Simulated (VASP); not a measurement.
## Molecular dynamics, with input and output: AlN (part 1 of 7)

AlN (P6₃mc, 16 atoms in the cell), computed with Kohn-Sham DFT of a periodic cell, PBE with TS, VASP PAW PBE potentials, recommended, no spin polarisation (VASP 6.6.1).

The structure derives from an entry of the Crystallography Open Database.

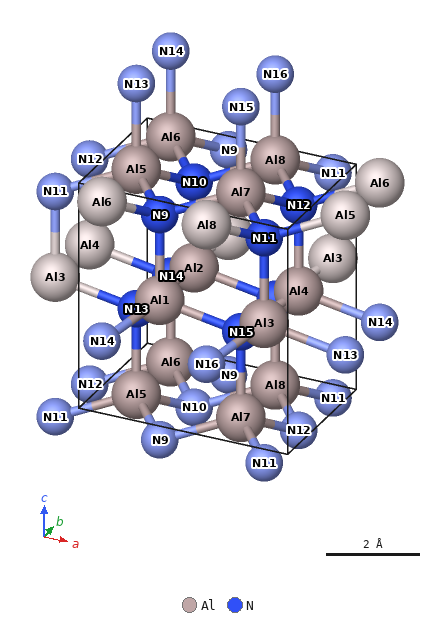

*The starting structure (ball-and-stick view of the cell of the calculation, seen slightly off an axis; neighbours outside the cell are drawn fainter; atoms are numbered from 1 in the order of the input).*

Key numbers:

| quantity | value |
| --- | --- |
| outcome | finished |
| mean temperature over the second half | 400 K |
| trajectory | 50 frames kept |
| space group of the start (tolerance 0.01 Å) | P6₃mc (186) |
| electrons treated | 64 |
| potential energy (free energy of the electrons) (last step) | −123.4762 eV |
| dispersion energy (last step) | −4.7825 eV |
| Fermi energy of the self-consistent step (last step) | 6.296 eV |
| pressure (without the kinetic term) (last step) | −2.64 GPa |
| final volume (last step) | 167.21 Å³ |
| largest force (length of the vector) (last step) | 1.800 eV/Å |
| hardware | 1 thread of Intel Xeon @ 2.90GHz (Ice Lake), 128 GiB of memory available, shared host |
| wall time | 9 min |
| peak memory | 0.22 GiB |

Remarks:

The k-point mesh may be coarse for a cell of this size, so the results may not be converged.

INCAR:
```
ALGO = Fast
EDIFF = 1E-5
ENCUT = 420
GGA = PE
IBRION = 0
ISIF = 2
ISMEAR = -5
ISYM = 0
IVDW = 2
LASPH = True
LCHARG = False
LREAL = Auto
LWAVE = False
MDALGO = 2
NELM = 100
NELMIN = 4
NSW = 50
POTIM = 2
PREC = Normal
RANDOM_SEED = 792471 0 0
SIGMA = 0.05
SMASS = 0
TEBEG = 300
TEEND = 300
```

KPOINTS:
```
k-points
0
Gamma
  2 2 2
```

POSCAR:
```
AlN
1.0
    6.2260000000      0.0000000000      0.0000000000
   -3.1130000000      5.3918741640      0.0000000000
    0.0000000000      0.0000000000      4.9810000000
Al N
8 8
Direct
    0.3333333333      0.1666666666      0.5000000000
    0.3333333333      0.6666666666      0.5000000000
    0.8333333334      0.1666666666      0.5000000000
    0.8333333334      0.6666666666      0.5000000000
    0.1666666666      0.3333333334      0.0000000000
    0.1666666666      0.8333333333      0.0000000000
    0.6666666666      0.3333333334      0.0000000000
    0.6666666666      0.8333333333      0.0000000000
    0.3333333333      0.1666666666      0.8800000000
    0.3333333333      0.6666666666      0.8800000000
    0.8333333334      0.1666666666      0.8800000000
    0.8333333334      0.6666666666      0.8800000000
    0.1666666666      0.3333333334      0.3800000000
    0.1666666666      0.8333333333      0.3800000000
    0.6666666666      0.3333333334      0.3800000000
    0.6666666666      0.8333333333      0.3800000000
```

Launch command:
```bash
cat potpaw_PBE.64/Al/POTCAR potpaw_PBE.64/N/POTCAR > POTCAR
mpirun -np 1 vasp_std > vasp.out
```

OSZICAR:
```
N       E                     dE             d eps       ncg     rms          rms(c)
DAV:   1     0.241575817991E+03    0.24158E+03   -0.26531E+04   656   0.118E+03
DAV:   2    -0.116051379427E+03   -0.35763E+03   -0.34699E+03   882   0.252E+02
DAV:   3    -0.137692408495E+03   -0.21641E+02   -0.21532E+02   800   0.691E+01
DAV:   4    -0.137953277393E+03   -0.26087E+00   -0.26048E+00   767   0.831E+00
DAV:   5    -0.137958731224E+03   -0.54538E-02   -0.54526E-02   772   0.116E+00    0.243E+01
RMM:   6    -0.118458796686E+03    0.19500E+02   -0.76192E+01   656   0.324E+01    0.837E+00
RMM:   7    -0.119024273136E+03   -0.56548E+00   -0.10042E+01   656   0.138E+01    0.596E+00
RMM:   8    -0.118983049692E+03    0.41223E-01   -0.70171E-01   656   0.452E+00    0.757E-01
RMM:   9    -0.118977700448E+03    0.53492E-02   -0.93487E-02   659   0.141E+00    0.637E-01
RMM:  10    -0.118978313238E+03   -0.61279E-03   -0.17841E-02   675   0.572E-01    0.601E-01
RMM:  11    -0.118977954705E+03    0.35853E-03   -0.29681E-02   656   0.602E-01    0.761E-01
RMM:  12    -0.118979350726E+03   -0.13960E-02   -0.34128E-03   656   0.325E-01    0.527E-01
RMM:  13    -0.118979744657E+03   -0.39393E-03   -0.85921E-03   656   0.368E-01    0.421E-01
RMM:  14    -0.118979695888E+03    0.48768E-04   -0.54723E-04   656   0.151E-01    0.290E-01
RMM:  15    -0.118979130910E+03    0.56498E-03   -0.82546E-04   656   0.114E-01    0.135E-01
RMM:  16    -0.118979066795E+03    0.64115E-04   -0.34787E-04   656   0.748E-02    0.926E-02
RMM:  17    -0.118979052737E+03    0.14058E-04   -0.71262E-05   607   0.344E-02    0.320E-02
RMM:  18    -0.118979054961E+03   -0.22241E-05   -0.79364E-05   586   0.323E-02
      1 T=   300. E= -.12316948E+03 F= -.12375044E+03 E0= -.12375044E+03  EK= 0.58096E+00 SP= 0.00E+00 SK= 0.00E+00
       N       E                     dE             d eps       ncg     rms          rms(c)
DAV:   1    -0.118939372282E+03    0.39680E-01   -0.10200E+01   714   0.170E+01    0.521E-01
RMM:   2    -0.118948331902E+03   -0.89596E-02   -0.15846E-01   656   0.190E+00    0.284E-01
RMM:   3    -0.118946137360E+03    0.21945E-02   -0.17333E-02   656   0.653E-01    0.139E-01
RMM:   4    -0.118945818521E+03    0.31884E-03   -0.48425E-03   656   0.316E-01    0.473E-02
RMM:   5    -0.118945886663E+03   -0.68143E-04   -0.74784E-04   683   0.118E-01    0.270E-02
RMM:   6    -0.118945892440E+03   -0.57763E-05   -0.12736E-04   659   0.523E-02    0.105E-02
RMM:   7    -0.118945895116E+03   -0.26760E-05   -0.29574E-05   450   0.238E-02
      2 T=   283. E= -.12316818E+03 F= -.12371648E+03 E0= -.12371648E+03  EK= 0.54832E+00 SP= -.17E-04 SK= 0.38E-07
       N       E                     dE             d eps       ncg     rms          rms(c)
DAV:   1    -0.118855542773E+03    0.90350E-01   -0.86906E-02   792   0.313E+00    0.231E-01
RMM:   2    -0.118858146732E+03   -0.26040E-02   -0.26883E-02   656   0.859E-01    0.664E-02
RMM:   3    -0.118858239238E+03   -0.92506E-04   -0.17349E-03   657   0.226E-01    0.646E-02
RMM:   4    -0.118858240672E+03   -0.14336E-05   -0.30501E-04   660   0.801E-02    0.468E-02
RMM:   5    -0.118858244438E+03   -0.37662E-05   -0.62166E-05   535   0.335E-02
      3 T=   238. E= -.12316698E+03 F= -.12362856E+03 E0= -.12362856E+03  EK= 0.46233E+00 SP= -.84E-03 SK= 0.91E-04
       N       E                     dE             d eps       ncg     rms          rms(c)
DAV:   1    -0.118735520036E+03    0.12272E+00   -0.28087E-02   883   0.228E+00    0.109E-01
RMM:   2    -0.118736573275E+03   -0.10532E-02   -0.10919E-02   656   0.583E-01    0.518E-02
RMM:   3    -0.118736615925E+03   -0.42649E-04   -0.81311E-04   657   0.144E-01    0.442E-02
RMM:   4    -0.118736612260E+03    0.36649E-05   -0.23045E-04   659   0.599E-02    0.211E-02
RMM:   5    -0.118736615774E+03   -0.35140E-05   -0.39029E-05   484   0.255E-02
      4 T=   178. E= -.12316522E+03 F= -.12350677E+03 E0= -.12350677E+03  EK= 0.34493E+00 SP= -.46E-02 SK= 0.12E-02
       N       E                     dE             d eps       ncg     rms          rms(c)
DAV:   1    -0.118608535167E+03    0.12808E+00   -0.14520E-02   911   0.195E+00    0.114E-01
RMM:   2    -0.118609362536E+03   -0.82737E-03   -0.92075E-03   656   0.556E-01    0.391E-02
RMM:   3    -0.118609413205E+03   -0.50670E-04   -0.68132E-04   656   0.140E-01    0.362E-02
RMM:   4    -0.118609416977E+03   -0.37712E-05   -0.13480E-04   649   0.507E-02    0.252E-02
RMM:   5    -0.118609418169E+03   -0.11920E-05   -0.28327E-05   456   0.216E-02
      5 T=   116. E= -.12316377E+03 F= -.12337991E+03 E0= -.12337991E+03  EK= 0.22418E+00 SP= -.14E-01 SK= 0.60E-02
       N       E                     dE             d eps       ncg     rms          rms(c)
DAV:   1    -0.118505512542E+03    0.10390E+00   -0.14603E-02   836   0.153E+00    0.906E-02
RMM:   2    -0.118506063089E+03   -0.55055E-03   -0.59223E-03   656   0.424E-01    0.341E-02
RMM:   3    -0.118506085721E+03   -0.22632E-04   -0.42198E-04   656   0.111E-01    0.307E-02
RMM:   4    -0.118506083521E+03    0.22005E-05   -0.97735E-05   621   0.424E-02
      6 T=    66. E= -.12316263E+03 F= -.12327723E+03 E0= -.12327723E+03  EK= 0.12804E+00 SP= -.32E-01 SK= 0.19E-01
       N       E                     dE             d eps       ncg     rms          rms(c)
DAV:   1    -0.118449618291E+03    0.56467E-01   -0.85524E-03   827   0.101E+00    0.465E-02
RMM:   2    -0.118449880906E+03   -0.26262E-03   -0.28872E-03   656   0.297E-01    0.296E-02
RMM:   3    -0.118449897492E+03   -0.16586E-04   -0.23622E-04   659   0.797E-02    0.290E-02
RMM:   4    -0.118449896460E+03    0.10316E-05   -0.44015E-05   487   0.289E-02
      7 T=    40. E= -.12316207E+03 F= -.12322214E+03 E0= -.12322214E+03  EK= 0.78363E-01 SP= -.61E-01 SK= 0.43E-01
       N       E                     dE             d eps       ncg     rms          rms(c)
DAV:   1    -0.118451980923E+03   -0.20834E-02   -0.39909E-03   797   0.702E-01    0.374E-02
RMM:   2    -0.118452068676E+03   -0.87753E-04   -0.11793E-03   656   0.187E-01    0.168E-02
RMM:   3    -0.118452069375E+03   -0.69890E-06   -0.98571E-05   626   0.529E-02    0.143E-02
RMM:   4    -0.118452067386E+03    0.19889E-05   -0.25066E-05   441   0.207E-02
      8 T=    45. E= -.12316211E+03 F= -.12322575E+03 E0= -.12322575E+03  EK= 0.87316E-01 SP= -.10E+00 SK= 0.79E-01
       N       E                     dE             d eps       ncg     rms          rms(c)
DAV:   1    -0.118508883331E+03   -0.56814E-01   -0.17547E-03   844   0.912E-01    0.305E-02
RMM:   2    -0.118508963448E+03   -0.80117E-04   -0.99213E-04   656   0.176E-01    0.194E-02
RMM:   3    -0.118508961552E+03    0.18959E-05   -0.83786E-05   600   0.473E-02    0.136E-02
RMM:   4    -0.118508960819E+03    0.73264E-06   -0.25713E-05   459   0.198E-02
      9 T=    80. E= -.12316271E+03 F= -.12328437E+03 E0= -.12328437E+03  EK= 0.15591E+00 SP= -.16E+00 SK= 0.12E+00
       N       E                     dE             d eps       ncg     rms          rms(c)
DAV:   1    -0.118602874944E+03   -0.93913E-01   -0.18656E-03   803   0.138E+00    0.442E-02
RMM:   2    -0.118603090873E+03   -0.21593E-03   -0.23155E-03   656   0.272E-01    0.181E-02
RMM:   3    -0.118603095295E+03   -0.44218E-05   -0.14874E-04   631   0.661E-02    0.159E-02
RMM:   4    -0.118603090520E+03    0.47746E-05   -0.36533E-05   484   0.255E-02
     10 T=   141. E= -.12316400E+03 F= -.12338042E+03 E0= -.12338042E+03  EK= 0.27387E+00 SP= -.22E+00 SK= 0.16E+00
       N       E                     dE             d eps       ncg     rms          rms(c)
DAV:   1    -0.118706588574E+03   -0.10349E+00   -0.38150E-03   851   0.192E+00    0.686E-02
RMM:   2    -0.118707014306E+03   -0.42573E-03   -0.46571E-03   656   0.400E-01    0.236E-02
RMM:   3    -0.118707028800E+03   -0.14493E-04   -0.31215E-04   655   0.959E-02    0.215E-02
RMM:   4    -0.118707025967E+03    0.28329E-05   -0.71550E-05   575   0.359E-02
     11 T=   217. E= -.12316584E+03 F= -.12348636E+03 E0= -.12348636E+03  EK= 0.42066E+00 SP= -.29E+00 SK= 0.19E+00
       N       E                     dE             d eps       ncg     rms          rms(c)
DAV:   1    -0.118789014595E+03   -0.81986E-01   -0.69890E-03   910   0.234E+00    0.717E-02
RMM:   2    -0.118789711998E+03   -0.69740E-03   -0.75058E-03   656   0.499E-01    0.351E-02
RMM:   3    -0.118789731241E+03   -0.19243E-04   -0.50410E-04   656   0.120E-01    0.336E-02
RMM:   4    -0.118789715887E+03    0.15354E-04   -0.11662E-04   644   0.460E-02    0.189E-02
RMM:   5    -0.118789715328E+03    0.55910E-06   -0.38191E-05   500   0.241E-02
     12 T=   293. E= -.12316806E+03 F= -.12357088E+03 E0= -.12357088E+03  EK= 0.56772E+00 SP= -.37E+00 SK= 0.20E+00
       N       E                     dE             d eps       ncg     rms          rms(c)
DAV:   1    -0.118822213601E+03   -0.32498E-01   -0.86931E-03   999   0.267E+00    0.915E-02
RMM:   2    -0.118822967100E+03   -0.75350E-03   -0.79851E-03   656   0.517E-01    0.362E-02
RMM:   3    -0.118822984822E+03   -0.17722E-04   -0.53240E-04   656   0.127E-01    0.286E-02
RMM:   4    -0.118822974323E+03    0.10499E-04   -0.15557E-04   647   0.515E-02    0.117E-02
RMM:   5    -0.118822976736E+03   -0.24132E-05   -0.32284E-05   462   0.226E-02
     13 T=   352. E= -.12317044E+03 F= -.12360586E+03 E0= -.12360586E+03  EK= 0.68311E+00 SP= -.44E+00 SK= 0.19E+00
       N       E                     dE             d eps       ncg     rms          rms(c)
DAV:   1    -0.118787414566E+03    0.35560E-01   -0.91308E-03  1103   0.280E+00    0.743E-02
RMM:   2    -0.118788112457E+03   -0.69789E-03   -0.73194E-03   656   0.490E-01    0.290E-02
RMM:   3    -0.118788143364E+03   -0.30907E-04   -0.53844E-04   656   0.118E-01    0.261E-02
RMM:   4    -0.118788137257E+03    0.61072E-05   -0.11753E-04   615   0.441E-02    0.157E-02
RMM:   5    -0.118788136385E+03    0.87147E-06   -0.34095E-05   470   0.220E-02
     14 T=   381. E= -.12317218E+03 F= -.12357230E+03 E0= -.12357230E+03  EK= 0.73912E+00 SP= -.51E+00 SK= 0.18E+00
       N       E                     dE             d eps       ncg     rms          rms(c)
DAV:   1    -0.118679953969E+03    0.10818E+00   -0.98308E-03  1115   0.285E+00    0.771E-02
RMM:   2    -0.118680604986E+03   -0.65102E-03   -0.68679E-03   656   0.480E-01    0.284E-02
RMM:   3    -0.118680638551E+03   -0.33565E-04   -0.47353E-04   656   0.112E-01    0.245E-02
RMM:   4    -0.118680640936E+03   -0.23860E-05   -0.11100E-04   596   0.418E-02    0.141E-02
RMM:   5    -0.118680642146E+03   -0.12091E-05   -0.22419E-05   439   0.182E-02
     15 T=   372. E= -.12317275E+03 F= -.12346561E+03 E0= -.12346561E+03  EK= 0.72064E+00 SP= -.58E+00 SK= 0.16E+00
       N       E                     dE             d eps       ncg     rms          rms(c)
DAV:   1    -0.118511728607E+03    0.16891E+00   -0.10179E-02  1144   0.273E+00    0.909E-02
RMM:   2    -0.118512703905E+03   -0.97530E-03   -0.10006E-02   656   0.540E-01    0.356E-02
RMM:   3    -0.118512761644E+03   -0.57739E-04   -0.81649E-04   659   0.128E-01    0.283E-02
RMM:   4    -0.118512762378E+03   -0.73313E-06   -0.18932E-04   622   0.493E-02    0.162E-02
RMM:   5    -0.118512763974E+03   -0.15961E-05   -0.47875E-05   472   0.229E-02
     16 T=   326. E= -.12317181E+03 F= -.12329792E+03 E0= -.12329792E+03  EK= 0.63191E+00 SP= -.65E+00 SK= 0.14E+00
       N       E                     dE             d eps       ncg     rms          rms(c)
DAV:   1    -0.118311618704E+03    0.20114E+00   -0.17131E-02   959   0.254E+00    0.107E-01
RMM:   2    -0.118312719654E+03   -0.11010E-02   -0.11561E-02   656   0.612E-01    0.454E-02
RMM:   3    -0.118312771610E+03   -0.51956E-04   -0.75979E-04   656   0.144E-01    0.393E-02
RMM:   4    -0.118312771734E+03   -0.12378E-06   -0.17788E-04   655   0.523E-02    0.243E-02
RMM:   5    -0.118312772467E+03   -0.73285E-06   -0.34109E-05   462   0.231E-02
     17 T=   256. E= -.12316983E+03 F= -.12309748E+03 E0= -.12309748E+03  EK= 0.49691E+00 SP= -.71E+00 SK= 0.14E+00
       N       E                     dE             d eps       ncg     rms          rms(c)
DAV:   1    -0.118117723901E+03    0.19505E+00   -0.19823E-02   859   0.222E+00    0.119E-01
RMM:   2    -0.118118871816E+03   -0.11479E-02   -0.12161E-02   656   0.612E-01    0.458E-02
RMM:   3    -0.118118929523E+03   -0.57707E-04   -0.86648E-04   660   0.152E-01    0.407E-02
RMM:   4    -0.118118925463E+03    0.40601E-05   -0.18006E-04   650   0.550E-02    0.252E-02
RMM:   5    -0.118118926414E+03   -0.95117E-06   -0.40941E-05   480   0.247E-02
     18 T=   182. E= -.12316715E+03 F= -.12290265E+03 E0= -.12290265E+03  EK= 0.35349E+00 SP= -.78E+00 SK= 0.16E+00
       N       E                     dE             d eps       ncg     rms          rms(c)
DAV:   1    -0.117971880717E+03    0.14704E+00   -0.20731E-02   879   0.187E+00    0.106E-01
RMM:   2    -0.117972767331E+03   -0.88661E-03   -0.95149E-03   656   0.528E-01    0.419E-02
RMM:   3    -0.117972803674E+03   -0.36343E-04   -0.67327E-04   656   0.138E-01    0.371E-02
RMM:   4    -0.117972797422E+03    0.62519E-05   -0.16770E-04   651   0.520E-02    0.201E-02
RMM:   5    -0.117972798775E+03   -0.13532E-05   -0.29709E-05   454   0.222E-02
     19 T=   126. E= -.12316445E+03 F= -.12275509E+03 E0= -.12275509E+03  EK= 0.24500E+00 SP= -.85E+00 SK= 0.19E+00
       N       E                     dE             d eps       ncg     rms          rms(c)
DAV:   1    -0.117908903265E+03    0.63894E-01   -0.18143E-02   836   0.151E+00    0.884E-02
RMM:   2    -0.117909423132E+03   -0.51987E-03   -0.57295E-03   656   0.408E-01    0.307E-02
RMM:   3    -0.117909443373E+03   -0.20241E-04   -0.40743E-04   655   0.110E-01    0.267E-02
RMM:   4    -0.117909439662E+03    0.37106E-05   -0.95949E-05   620   0.416E-02
     20 T=   109. E= -.12316213E+03 F= -.12268998E+03 E0= -.12268998E+03  EK= 0.21213E+00 SP= -.93E+00 SK= 0.24E+00
       N       E                     dE             d eps       ncg     rms          rms(c)
DAV:   1    -0.117946353315E+03   -0.36910E-01   -0.11673E-02   837   0.147E+00    0.552E-02
RMM:   2    -0.117946791192E+03   -0.43788E-03   -0.46633E-03   656   0.372E-01    0.344E-02
RMM:   3    -0.117946806947E+03   -0.15756E-04   -0.35144E-04   654   0.984E-02    0.321E-02
RMM:   4    -0.117946797259E+03    0.96881E-05   -0.91635E-05   617   0.388E-02
     21 T=   147. E= -.12316095E+03 F= -.12272546E+03 E0= -.12272546E+03  EK= 0.28448E+00 SP= -.10E+01 SK= 0.30E+00
       N       E                     dE             d eps       ncg     rms          rms(c)
DAV:   1    -0.118076138731E+03   -0.12933E+00   -0.96615E-03   907   0.185E+00    0.803E-02
RMM:   2    -0.118076685419E+03   -0.54669E-03   -0.63132E-03   656   0.444E-01    0.286E-02
RMM:   3    -0.118076707494E+03   -0.22074E-04   -0.45745E-04   656   0.114E-01    0.254E-02
RMM:   4    -0.118076704644E+03    0.28500E-05   -0.10105E-04   614   0.428E-02    0.132E-02
RMM:   5    -0.118076705592E+03   -0.94833E-06   -0.23066E-05   440   0.192E-02
     22 T=   243. E= -.12316170E+03 F= -.12285343E+03 E0= -.12285343E+03  EK= 0.47161E+00 SP= -.11E+01 SK= 0.33E+00
       N       E                     dE             d eps       ncg     rms          rms(c)
DAV:   1    -0.118260672579E+03   -0.18397E+00   -0.15157E-02   976   0.257E+00    0.112E-01
RMM:   2    -0.118261932125E+03   -0.12595E-02   -0.13234E-02   656   0.646E-01    0.455E-02
RMM:   3    -0.118261967026E+03   -0.34900E-04   -0.90275E-04   656   0.164E-01    0.402E-02
RMM:   4    -0.118261937171E+03    0.29855E-04   -0.22117E-04   657   0.626E-02    0.191E-02
RMM:   5    -0.118261938891E+03   -0.17203E-05   -0.59197E-05   544   0.304E-02
     23 T=   388. E= -.12316541E+03 F= -.12303682E+03 E0= -.12303682E+03  EK= 0.75321E+00 SP= -.12E+01 SK= 0.33E+00
       N       E                     dE             d eps       ncg     rms          rms(c)
DAV:   1    -0.118440683489E+03   -0.17875E+00   -0.29678E-02   893   0.329E+00    0.154E-01
RMM:   2    -0.118442749357E+03   -0.20659E-02   -0.22283E-02   656   0.850E-01    0.573E-02
RMM:   3    -0.118442843357E+03   -0.94000E-04   -0.14809E-03   656   0.214E-01    0.528E-02
RMM:   4    -0.118442828363E+03    0.14994E-04   -0.28973E-04   665   0.744E-02    0.329E-02
RMM:   5    -0.118442830214E+03   -0.18512E-05   -0.67071E-05   561   0.338E-02
     24 T=   553. E= -.12317217E+03 F= -.12321612E+03 E0= -.12321612E+03  EK= 0.10732E+01 SP= -.13E+01 SK= 0.27E+00
       N       E                     dE             d eps       ncg     rms          rms(c)
DAV:   1    -0.118551619000E+03   -0.10879E+00   -0.35582E-02   862   0.382E+00    0.183E-01
RMM:   2    -0.118554306600E+03   -0.26876E-02   -0.29249E-02   656   0.980E-01    0.610E-02
RMM:   3    -0.118554444567E+03   -0.13797E-03   -0.19794E-03   656   0.242E-01    0.575E-02
RMM:   4    -0.118554430021E+03    0.14546E-04   -0.36214E-04   666   0.832E-02    0.385E-02
RMM:   5    -0.118554430453E+03   -0.43182E-06   -0.83768E-05   589   0.377E-02
     25 T=   695. E= -.12317999E+03 F= -.12332624E+03 E0= -.12332624E+03  EK= 0.13468E+01 SP= -.14E+01 SK= 0.18E+00
       N       E                     dE             d eps       ncg     rms          rms(c)
DAV:   1    -0.118546026428E+03    0.84036E-02   -0.35317E-02   902   0.409E+00    0.178E-01
```
